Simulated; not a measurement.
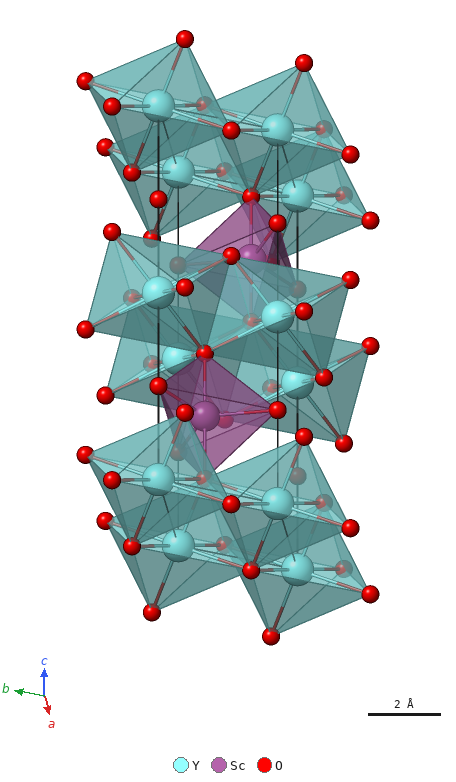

The structure as given in the input (polyhedral view of the cell of the calculation, seen at an oblique angle; polyhedra are completed across the faces of the cell). An atom can appear more than once, as a periodic image.

**YScO$_{3}$: geometry relaxation (part 1 of 2)**

The run: geometry relaxation of YScO$_{3}$ (10 atoms in the cell). Method and program: DFT, r2SCAN+rVV10, plane waves, PAW, no spin polarisation.

The structure derives from a Materials Project entry. The geometry comes from this level: PBEsol.

What the program printed
```
Engine: dft, aarch64-unknown-linux-gnu
Pseudopotentials: kind: paw
Pseudopotential: Y, paw, valence charge 11, recommended cutoff 500 eV (meta_gga), Y.paw
Pseudopotential: Sc, paw, valence charge 11, recommended cutoff 500 eV (meta_gga), Sc.paw
Pseudopotential: O, paw, valence charge 6, recommended cutoff 500 eV (meta_gga), O.paw
Functional definition: r2SCAN+rVV10
  parameter k0 = 0.174
  parameter k1 = 0.065
  parameter a1 = 4.9479
  exchange = r2scan_x(k0 = k0, k1 = k1, a1 = a1)
  correlation = r2scan_c + rvv10(11.95, 0.0093)
Crystal: 10 atoms, lattice volume = 132.817 Å³
Basis set: ecut = 500 eV, 3405 PW (Γ), exchange–correlation on 120×120×400 points (64 copies of the dense FFT grid, shifted against one another)
Bands: 50, of which v1, the nominal top of the filled ones, is band 40 counted from 1 (39 counted from 0)
Symmetry: 24 space group operations
Space group: P63/mmc (ITA 194), of the structure as read, at distance tolerance 5.1e-5 Å
k-points: 38 of 288
Non-local potential: Y, projectors of the file, l = 0: 3, l = 1: 2, l = 2: 2, l = 3: 1
Non-local potential: Sc, projectors of the file, l = 0: 3, l = 1: 2, l = 2: 3, l = 3: 1
Non-local potential: O, projectors of the file, l = 0: 2, l = 1: 2, l = 2: 1
PAW form: soft (Blöchl's): semilocal exchange-correlation on the pseudo side does not see the compensation charge
rVV10 density: all electrons in the spheres
PAW frozen core: Y, regenerated for the run's functional (the file was generated under x = pbe(κ = 0.804, μ = 0.2195149727645171), c = pbe(β = 0.06672455060314922))
PAW frozen core: Sc, regenerated for the run's functional (the file was generated under x = pbe(κ = 0.804, μ = 0.2195149727645171), c = pbe(β = 0.06672455060314922))
PAW frozen core: O, regenerated for the run's functional (the file was generated under x = pbe(κ = 0.804, μ = 0.2195149727645171), c = pbe(β = 0.06672455060314922))
PAW one-centre angular grid: Y, 590 points (default); XC on 160 Gauss nodes
PAW one-centre angular grid: Sc, 590 points (default); XC on 160 Gauss nodes
PAW one-centre angular grid: O, 302 points (default); XC on 160 Gauss nodes
Initial density: superposition of atomic densities (neutral atoms: chi_scale 0, normalization atom), corrected by the library's trained network
Initial wavefunctions: pseudopotential atomic-orbital guess
Functional: x = r2scan, c = r2scan + rvv10(b = 11.95, C = 0.0093); τ floored in thin density (d = 2e-4 eV/Å³)
SCF iter   1: F=—  HF=-15428.739008 eV  |F-HF|=—  |Δ(HF+E_count)|=         —  Δρ=1.15e-2  dr2=2.06e-1  dr2_τ=4.50e-1  ethr=1.77e-3  ⟨swp⟩=5.3  Hψ=7520  notcnv=0  defer=5
preconditioner: auto → Resta (q_TF=auto, 2.507 Å⁻¹)  ε∞=3.3  [insulator: Δε(μ)=4.074 eV  Ē_g=17.851 eV  σ=0.030 eV  W_gap=1.00  n_scr=38 (ndim 8)  ℏωp=27.3 eV  f_vac=0.033  D(μ)=0.00/eV (n_scr^D=0)  ε∞_Penn≈3.3]
SCF iter   2: F=—  HF=-15428.973555 eV  |F-HF|=—  |Δ(HF+E_count)|=   2.35e-1  Δρ=5.37e-3  dr2=1.85e-2  dr2_τ=5.74e-3  ethr=2.58e-4  ⟨swp⟩=3.0  Hψ=3937  notcnv=0  defer=147
SCF iter   3: F=—  HF=-15428.970172 eV  |F-HF|=—  |Δ(HF+E_count)|=   3.38e-3  Δρ=2.06e-3  dr2=3.58e-3  dr2_τ=3.81e-4  ethr=2.31e-5  ⟨swp⟩=2.9  Hψ=3398  notcnv=0  defer=147
SCF iter   4: F=—  HF=-15428.969748 eV  |F-HF|=—  |Δ(HF+E_count)|=   4.25e-4  Δρ=5.96e-4  dr2=3.00e-4  dr2_τ=7.37e-5  ethr=4.47e-6  ⟨swp⟩=2.0  Hψ=3084  notcnv=0  defer=147
SCF iter   5: F=—  HF=-15428.969756 eV  |F-HF|=—  |Δ(HF+E_count)|=   8.27e-6  Δρ=2.32e-4  dr2=5.40e-5  dr2_τ=1.02e-5  ethr=3.75e-7  ⟨swp⟩=2.0  Hψ=2665  notcnv=0  defer=147
SCF iter   6: F=—  HF=-15428.969757 eV  |F-HF|=—  |Δ(HF+E_count)|=   6.13e-7  Δρ=6.21e-5  dr2=4.08e-6  dr2_τ=4.92e-7  ethr=6.75e-8  ⟨swp⟩=2.0  Hψ=2727  notcnv=0  defer=147
SCF iter   7: F=—  HF=-15428.969758 eV  |F-HF|=—  |Δ(HF+E_count)|=   1.55e-6  Δρ=1.58e-5  dr2=3.72e-7  dr2_τ=1.69e-8  ethr=5.10e-9  ⟨swp⟩=2.1  Hψ=2627  notcnv=0  defer=147
SCF iter   8: F=-15428.969758 eV  HF=-15428.969758 eV  |F-HF|=1.83e-8  |Δ(HF+E_count)|=   4.59e-8  Δρ=4.65e-6  dr2=3.22e-8  dr2_τ=1.93e-9  ethr=1.25e-10  ⟨swp⟩=8.1  Hψ=10524  notcnv=0
SCF 1 converged in 8 iterations: F = -15428.969758 eV  dr2 = 3.22e-8
  greatest PAW one-centre occupation: 0.999 electrons in one spin orbital (limit 2), on the Sc atom at site 3 (counted from 0), in its partial waves of l = 1
relax step   1: F+E_penalty+E_count = -15428.96975808 eV  Δ(F+E_penalty+E_count) = +0.000e0 eV  max|allowed force component| = 6.175e-2 eV/Å  Δτ_max = 0.0000 Å  P = +1.686 GPa  Ω = 132.817 Å³  (8 SCF iters, dr2 threshold 1.00e-7 eV, accepted)
Crystal: 10 atoms, lattice volume = 134.421 Å³
Basis set: ecut = 500 eV, 3429 PW (Γ), exchange–correlation on 120×120×400 points (64 copies of the dense FFT grid, shifted against one another)
rVV10 density: all electrons in the spheres
Initial density: handed on by an earlier stage of this run
Initial wavefunctions: those handed on with the density
iter 1 solved again at ethr=4.79e-6 eV; its pass at ethr=3.10e-3 eV (dr2=3.84e-3 eV) is discarded
SCF iter   1: F=—  HF=-15428.965064 eV  |F-HF|=—  |Δ(HF+E_count)|=         —  Δρ=1.46e-3  dr2=3.81e-3  dr2_τ=2.27e-2  ethr=4.79e-6  ⟨swp⟩=1.7  Hψ=8477  notcnv=0
preconditioner: auto → Resta (q_TF=auto, 2.502 Å⁻¹)  ε∞=3.4  [insulator: Δε(μ)=3.693 eV  Ē_g=17.599 eV  σ=0.030 eV  W_gap=1.00  n_scr=38 (ndim 8)  ℏωp=27.2 eV  f_vac=0.036  D(μ)=0.00/eV (n_scr^D=0)  ε∞_Penn≈3.4]
SCF iter   2: F=—  HF=-15428.974779 eV  |F-HF|=—  |Δ(HF+E_count)|=   9.72e-3  Δρ=5.41e-4  dr2=6.78e-4  dr2_τ=6.95e-5  ethr=4.76e-6  ⟨swp⟩=2.1  Hψ=3101  notcnv=0
SCF iter   3: F=—  HF=-15428.974661 eV  |F-HF|=—  |Δ(HF+E_count)|=   1.19e-4  Δρ=2.54e-4  dr2=1.54e-4  dr2_τ=1.49e-5  ethr=8.48e-7  ⟨swp⟩=2.3  Hψ=2776  notcnv=0
SCF iter   4: F=—  HF=-15428.974633 eV  |F-HF|=—  |Δ(HF+E_count)|=   2.76e-5  Δρ=1.04e-4  dr2=1.32e-5  dr2_τ=1.84e-6  ethr=1.93e-7  ⟨swp⟩=2.0  Hψ=2718  notcnv=0
SCF iter   5: F=—  HF=-15428.974633 eV  |F-HF|=—  |Δ(HF+E_count)|=   5.35e-7  Δρ=4.73e-5  dr2=2.44e-6  dr2_τ=3.58e-7  ethr=1.65e-8  ⟨swp⟩=2.0  Hψ=2811  notcnv=0
SCF iter   6: F=-15428.974633 eV  HF=-15428.974633 eV  |F-HF|=5.02e-8  |Δ(HF+E_count)|=   2.38e-8  Δρ=1.10e-5  dr2=1.40e-7  dr2_τ=2.02e-8  ethr=1.25e-9  ⟨swp⟩=8.4  Hψ=11296  notcnv=0
SCF 2 converged in 6 iterations: F = -15428.974633 eV  dr2 = 1.40e-7
relax step   2: F+E_penalty+E_count = -15428.97463251 eV  Δ(F+E_penalty+E_count) = -4.874e-3 eV  max|allowed force component| = 9.932e-2 eV/Å  Δτ_max = 0.0087 Å  P = -0.297 GPa  Ω = 134.421 Å³  energy of the carried Pulay correction = -1.007e-3 eV  (6 SCF iters, dr2 threshold 1.00e-6 eV, accepted)
Crystal: 10 atoms, lattice volume = 134.231 Å³
Basis set: ecut = 500 eV, 3453 PW (Γ), exchange–correlation on 120×120×400 points (64 copies of the dense FFT grid, shifted against one another)
rVV10 density: all electrons in the spheres
iter 1 solved again at ethr=1.05e-6 eV; its pass at ethr=3.10e-3 eV (dr2=8.42e-4 eV) is discarded
SCF iter   1: F=—  HF=-15428.976195 eV  |F-HF|=—  |Δ(HF+E_count)|=         —  Δρ=6.94e-4  dr2=7.82e-4  dr2_τ=1.01e-2  ethr=1.05e-6  ⟨swp⟩=2.0  Hψ=8364  notcnv=0
preconditioner: auto → Resta (q_TF=auto, 2.503 Å⁻¹)  ε∞=3.4  [insulator: Δε(μ)=3.723 eV  Ē_g=17.621 eV  σ=0.030 eV  W_gap=1.00  n_scr=38 (ndim 8)  ℏωp=27.2 eV  f_vac=0.033  D(μ)=0.00/eV (n_scr^D=0)  ε∞_Penn≈3.4]
SCF iter   2: F=—  HF=-15428.975948 eV  |F-HF|=—  |Δ(HF+E_count)|=   2.46e-4  Δρ=2.71e-4  dr2=1.26e-4  dr2_τ=1.76e-5  ethr=9.77e-7  ⟨swp⟩=2.0  Hψ=2811  notcnv=0
SCF iter   3: F=—  HF=-15428.975931 eV  |F-HF|=—  |Δ(HF+E_count)|=   1.69e-5  Δρ=1.20e-4  dr2=2.68e-5  dr2_τ=3.64e-6  ethr=1.57e-7  ⟨swp⟩=2.0  Hψ=2544  notcnv=0
SCF iter   4: F=—  HF=-15428.975929 eV  |F-HF|=—  |Δ(HF+E_count)|=   1.92e-6  Δρ=3.52e-5  dr2=1.50e-6  dr2_τ=1.81e-7  ethr=3.35e-8  ⟨swp⟩=2.0  Hψ=2579  notcnv=0
SCF iter   5: F=-15428.975930 eV  HF=-15428.975930 eV  |F-HF|=4.51e-8  |Δ(HF+E_count)|=   3.49e-7  Δρ=1.43e-5  dr2=2.23e-7  dr2_τ=3.74e-8  ethr=7.71e-10  ⟨swp⟩=8.5  Hψ=11328  notcnv=0
SCF 3 converged in 5 iterations: F = -15428.975930 eV  dr2 = 2.23e-7
relax step   3: F+E_penalty+E_count = -15428.97592980 eV  Δ(F+E_penalty+E_count) = -1.297e-3 eV  max|allowed force component| = 3.820e-2 eV/Å  Δτ_max = 0.0076 Å  P = -0.130 GPa  Ω = 134.231 Å³  energy of the carried Pulay correction = -8.887e-4 eV  (5 SCF iters, dr2 threshold 6.17e-7 eV, accepted)
Crystal: 10 atoms, lattice volume = 134.140 Å³
rVV10 density: all electrons in the spheres
iter 1 solved again at ethr=6.05e-8 eV; its pass at ethr=3.10e-3 eV (dr2=4.84e-5 eV) is discarded
SCF iter   1: F=—  HF=-15428.976141 eV  |F-HF|=—  |Δ(HF+E_count)|=         —  Δρ=1.70e-4  dr2=4.28e-5  dr2_τ=6.54e-4  ethr=6.05e-8  ⟨swp⟩=2.1  Hψ=8150  notcnv=0
preconditioner: auto → Resta (q_TF=auto, 2.503 Å⁻¹)  ε∞=3.4  [insulator: Δε(μ)=3.711 eV  Ē_g=17.619 eV  σ=0.030 eV  W_gap=1.00  n_scr=38 (ndim 8)  ℏωp=27.2 eV  f_vac=0.033  D(μ)=0.00/eV (n_scr^D=0)  ε∞_Penn≈3.4]
SCF iter   2: F=—  HF=-15428.976163 eV  |F-HF|=—  |Δ(HF+E_count)|=   2.21e-5  Δρ=6.63e-5  dr2=6.97e-6  dr2_τ=8.12e-7  ethr=5.35e-8  ⟨swp⟩=2.0  Hψ=2812  notcnv=0
SCF iter   3: F=—  HF=-15428.976162 eV  |F-HF|=—  |Δ(HF+E_count)|=   6.42e-7  Δρ=3.13e-5  dr2=1.20e-6  dr2_τ=2.25e-7  ethr=8.72e-9  ⟨swp⟩=2.0  Hψ=2579  notcnv=0
SCF iter   4: F=-15428.976162 eV  HF=-15428.976162 eV  |F-HF|=2.18e-8  |Δ(HF+E_count)|=   1.73e-8  Δρ=1.02e-5  dr2=8.96e-8  dr2_τ=1.46e-8  ethr=1.14e-10  ⟨swp⟩=6.3  Hψ=11578  notcnv=0
SCF 4 converged in 4 iterations: F = -15428.976162 eV  dr2 = 8.96e-8
relax step   4: F+E_penalty+E_count = -15428.97616226 eV  Δ(F+E_penalty+E_count) = -2.325e-4 eV  max|allowed force component| = 1.737e-3 eV/Å  Δτ_max = 0.0019 Å  P = +0.001 GPa  Ω = 134.140 Å³  energy of the carried Pulay correction = -8.316e-4 eV  (4 SCF iters, dr2 threshold 9.12e-8 eV, accepted)
rVV10 density: all electrons in the spheres
Initial wavefunctions: pseudopotential atomic-orbital guess (no wavefunctions were taken with the density)
iter 1 solved again at ethr=6.50e-9 eV; its pass at ethr=3.10e-3 eV (dr2=5.20e-6 eV) is discarded
SCF iter   1: F=—  HF=-15428.976941 eV  |F-HF|=—  |Δ(HF+E_count)|=         —  Δρ=3.46e-5  dr2=2.30e-7  dr2_τ=7.39e-7  ethr=6.50e-9  ⟨swp⟩=4.3  Hψ=13429  notcnv=0
preconditioner: auto → Resta (q_TF=auto, 2.503 Å⁻¹)  ε∞=3.4  [insulator: Δε(μ)=3.714 eV  Ē_g=17.620 eV  σ=0.030 eV  W_gap=1.00  n_scr=38 (ndim 8)  ℏωp=27.2 eV  f_vac=0.033  D(μ)=0.00/eV (n_scr^D=0)  ε∞_Penn≈3.4]
SCF iter   2: F=—  HF=-15428.976942 eV  |F-HF|=—  |Δ(HF+E_count)|=   1.14e-6  Δρ=1.79e-5  dr2=7.40e-8  dr2_τ=7.54e-8  ethr=2.88e-10  ⟨swp⟩=2.2  Hψ=2629  notcnv=0
SCF iter   3: F=—  HF=-15428.976943 eV  |F-HF|=—  |Δ(HF+E_count)|=   1.10e-7  Δρ=5.30e-6  dr2=2.60e-8  dr2_τ=4.91e-9  ethr=9.25e-11  ⟨swp⟩=2.0  Hψ=2812  notcnv=0
SCF iter   4: F=—  HF=-15428.976943 eV  |F-HF|=—  |Δ(HF+E_count)|=   3.88e-9  Δρ=7.84e-7  dr2=6.92e-10  dr2_τ=1.27e-10  ethr=3.25e-11  ⟨swp⟩=2.0  Hψ=2811  notcnv=0
SCF iter   5: F=-15428.976943 eV  HF=-15428.976943 eV  |F-HF|=1.64e-11  |Δ(HF+E_count)|=  2.64e-10  Δρ=3.33e-7  dr2=9.04e-11  dr2_τ=2.11e-11  ethr=1.00e-12  ⟨swp⟩=6.9  Hψ=8795  notcnv=0
SCF 5 converged in 5 iterations: F = -15428.976943 eV  dr2 = 9.04e-11
relax step   5: F+E_penalty+E_count = -15428.97694253 eV  Δ(F+E_penalty+E_count) = -7.803e-4 eV  max|allowed force component| = 1.595e-3 eV/Å  Δτ_max = 0.0000 Å  P = -0.003 GPa  Ω = 134.140 Å³  stress off target by 2.55e-2 GPa  SCF on the basis re-selected at this cell (its energy is not comparable with the rows above)  (5 SCF iters)
```

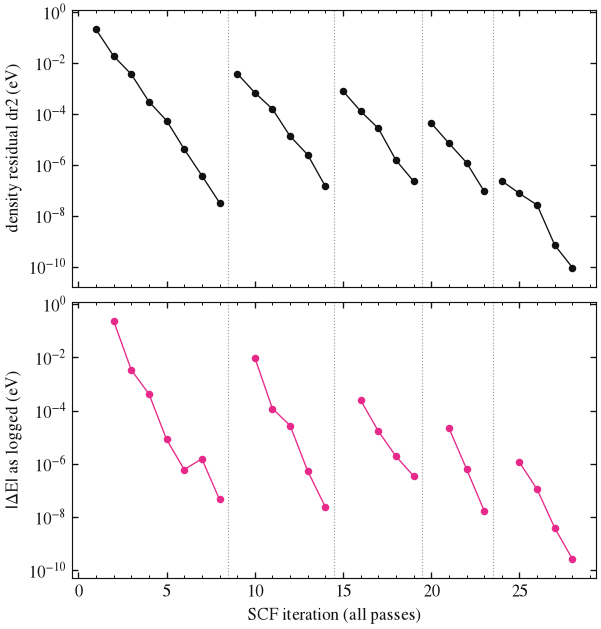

Convergence of the self-consistent field: density residual dr2 and size of the energy change against the SCF iteration. The dotted lines part the SCF passes of the relaxation: geometry steps, rejected trials and re-solves on a re-selected basis. The 5 passes take 4 to 8 iterations each, 28 in all.

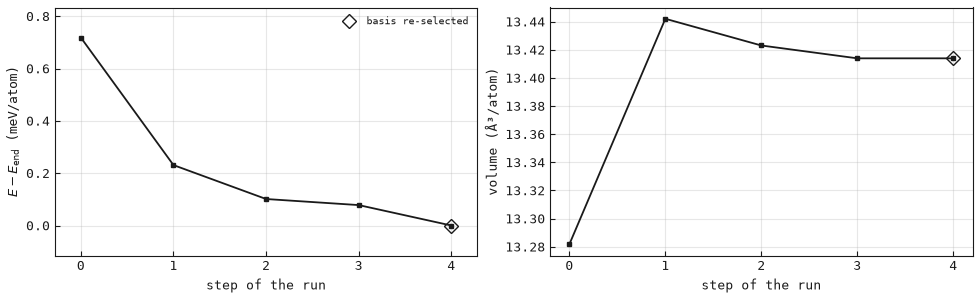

Progress of the relaxation, step by step (the first geometry is step 0 here and step 1 in the log). The atoms keep their places relative to the cell (all moves are under 0.005 Å). After 3 geometry steps the energy has fallen by 0.6 meV per atom. The largest force component goes from 0.062 to 0.0016 eV/Å. The pressure goes from 1.69 to 0.00 GPa. A last SCF at the same geometry on a re-selected plane-wave basis shifts the energy by −0.1 meV per atom.

```
basis re-selected at this cell: Δ(F+E_penalty+E_count) = -7.803e-4 eV, ΔP = -0.004 GPa vs the last step (what re-selecting the basis moved, of the pressure what is left beyond the Pulay correction that the steps carried, after the strain that the cell walked since its last selection, with what the two solves' SCF thresholds leave and, on support functions, any second-order correction that the steps lacked; it is no measure of the basis error at this ecutwfc). This SCF's stress stands 2.55e-2 GPa from its target on what of the cell is left free (relax.cell.stress_tol is 5.00e-2 GPa) and its largest allowed force component is 1.60e-3 eV/Å (relax.f_tol is 1.00e-2 eV/Å): within both
SCF converged after 5 iterations
Free energy (F): -15428.976943 eV
Harris-Foulkes:  -15428.976943 eV  (|F-HF|=1.64e-11)
Internal energy: -15428.976943 eV  (E = F + TS)
E sigma→0 (E₀):  -15428.976943 eV
Fermi energy:    9.922083 eV
--- Per-component energies (eV) ---
  E_band       = -549.404327
  E_kinetic    = 2202.953444
  E_local      = -4691.662533  (includes V_loc(G=0)·N_el)
  E_nonlocal   = 537.267501
  E_hartree    = 1626.912215
  E_xc         = -982.864607
  E_vxc        = -1377.320106  (∫ρ·V_xc dr)
  E_paw        = -8568.559641  (= ΣΔE_a)
  E_vpaw       = -559.265238  (= ΣTr[D̂ρ^β])
  E_aug_tail   = 0.004601  (compensation charges beyond the density's cutoff)
  E_vtau       = 84.793887  (kinetic-family band-sum trace: ∫τ·v_τ [+ j·A + Jᵃ·Aᵃ] dr)
  E_ewald      = -5552.051387
  E_core_change = -0.976536  (= ΣΔE_core)
  E_smearing   = -0.000000  (= −TS)
  E_closure    = 0.000000  (closes the sum)
  Σ components = -15428.976943   (vs F -15428.976943, Δ=0.00e0)
--- Forces (eV/Å), atoms counted from 1 ---
  atom   1  Y      0.00000000    -0.00000000    -0.00000000
  atom   2  Y     -0.00000000    -0.00000000     0.00000000
  atom   3  Sc    -0.00000000     0.00000000    -0.00000000
  atom   4  Sc     0.00000000    -0.00000000     0.00000000
  atom   5  O      0.00000000    -0.00000000     0.00159531
  atom   6  O     -0.00000000    -0.00000000    -0.00159531
  atom   7  O     -0.00000000    -0.00000000     0.00000000
  atom   8  O     -0.00000000     0.00000000    -0.00000000
  atom   9  O     -0.00000000     0.00000000    -0.00159531
  atom  10  O     -0.00000000     0.00000000     0.00159531
  max |Σ_I F_I| component: 9.71e-17 eV/Å
--- Stress (GPa, compression-positive) ---
        0.008032       0.000000      -0.000000
        0.000000       0.008032      -0.000000
       -0.000000      -0.000000      -0.025488
  P = ⅓ Tr σ = -0.0031 GPa (-0.031 kbar)
--- Band table (eV; the first three rows and the last of 38) ---
  k-point 0: bands = ["-40.9869", "-40.9868", "-32.8195", "-32.8193", "-18.7059", "-18.6990", "-18.6453", "-18.6453", "-18.6453", "-18.6453", "-12.7928", "-12.7127", "-11.9231", "-11.9231", "-11.9229", "-11.9229", "-9.5925", "-9.4331", "-9.0168", "-8.8232", "-7.9057", "-7.5940", "4.7115", "5.0572", "5.0747", "5.0747", "5.1200", "5.1200", "5.4133", "5.4133", "5.5936", "5.5936", "5.9010", "6.2094", "6.9973", "7.3509", "7.3509", "7.6166", "7.6166", "8.0468", "12.5788", "13.0199", "13.7461", "13.7461", "14.2402", "14.2402", "14.8663", "14.8663", "14.9672", "14.9672"]
  k-point 1: bands = ["-40.9869", "-40.9869", "-32.8194", "-32.8194", "-18.7025", "-18.7025", "-18.6453", "-18.6453", "-18.6453", "-18.6453", "-12.7535", "-12.7535", "-11.9230", "-11.9230", "-11.9230", "-11.9230", "-9.5065", "-9.5065", "-8.9431", "-8.9431", "-7.7324", "-7.7324", "4.8975", "4.8975", "5.0937", "5.0937", "5.0937", "5.0937", "5.5030", "5.5030", "5.5030", "5.5030", "5.9444", "5.9444", "7.4865", "7.4865", "7.4865", "7.4865", "7.6115", "7.6115", "12.8116", "12.8116", "13.9693", "13.9693", "13.9693", "13.9693", "14.9385", "14.9385", "14.9385", "14.9385"]
  k-point 2: bands = ["-40.9854", "-40.9854", "-32.8148", "-32.8146", "-18.7039", "-18.6977", "-18.6709", "-18.6708", "-18.6491", "-18.6491", "-12.7653", "-12.6886", "-12.0519", "-12.0417", "-11.9337", "-11.9335", "-9.5234", "-9.3924", "-8.9075", "-8.6940", "-7.9618", "-7.6496", "4.7503", "5.0597", "5.1031", "5.1122", "5.1253", "5.1791", "5.2513", "5.4638", "5.4750", "5.6621", "6.1636", "6.3934", "6.6181", "7.3058", "7.4568", "7.5777", "7.5995", "7.9803", "12.8198", "13.1854", "13.7467", "13.7937", "14.2192", "14.2420", "14.8083", "14.8436", "14.9705", "15.0658"]
```

The r2SCAN+rVV10 relaxation behind this (10 atoms in its input) took 49 s on 4 threads of Arm Neoverse V1, with a peak memory of 1.1 GiB. Launch command: `dft run input.yaml --threads 4 --pin off --max-ram 4608MiB --backend cpu --events-out ev --progress --plain --runs-dir out`. The host was shared with other jobs. The program was a development build.
